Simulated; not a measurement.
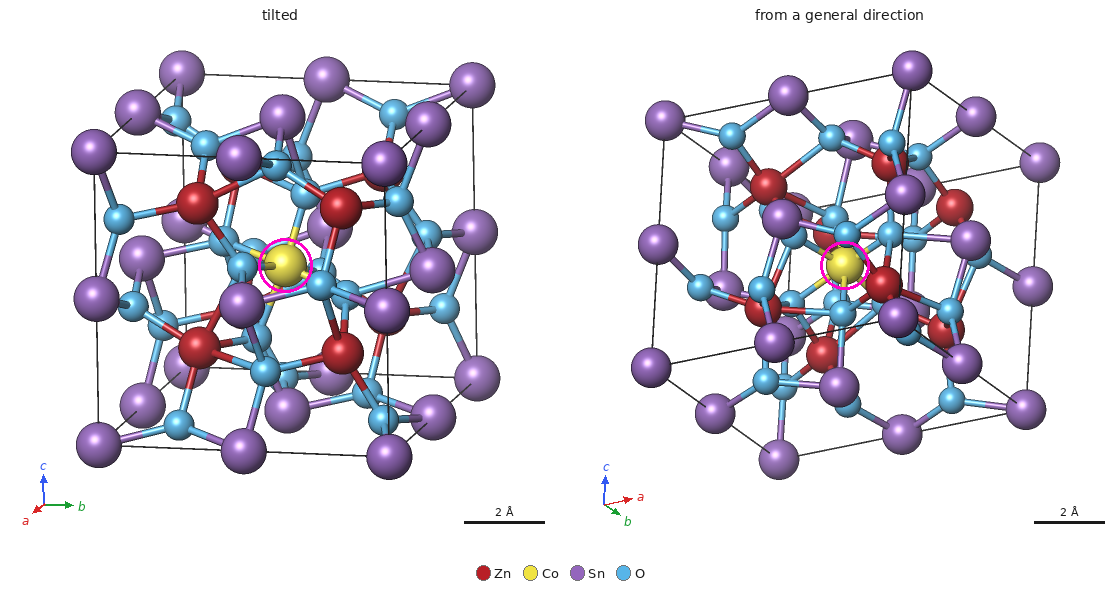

The image is a ball-and-stick drawing of a crystal, viewed slightly off an axis and from a general direction. The parallelepiped is the supercell. The host is ZnSnO3, in a cell of 40 sites, and the cell carries a charge of +1. A ring marks the defect's site.

What imperfection does the supercell contain?

Cobalt on a tin site (a substitutional impurity). It is bonded to six O in a distorted octahedral arrangement at about 1.9 to 2.0 Å.

Level of theory and settings: unnamed code, DFT PBE, scalar-relativistic, plane waves, PAW, a kinetic-energy cutoff of 420 eV, k-points on a 2×2×2 grid, Gaussian smearing of 0.01 eV, collinear spins.

Does the cell have a net magnetic moment?

Yes, 2.0 μB in the cell.

The atoms were relaxed in the host's cell with the program, DFT PBE, scalar-relativistic, plane waves, PAW.

Timing: the PBE relaxation behind this (40 atoms in its input) took 4.7 min (wall time) on 4 threads of Arm Neoverse V2, with a peak memory of 2.2 GiB. The machine was shared, and the program was a development build.
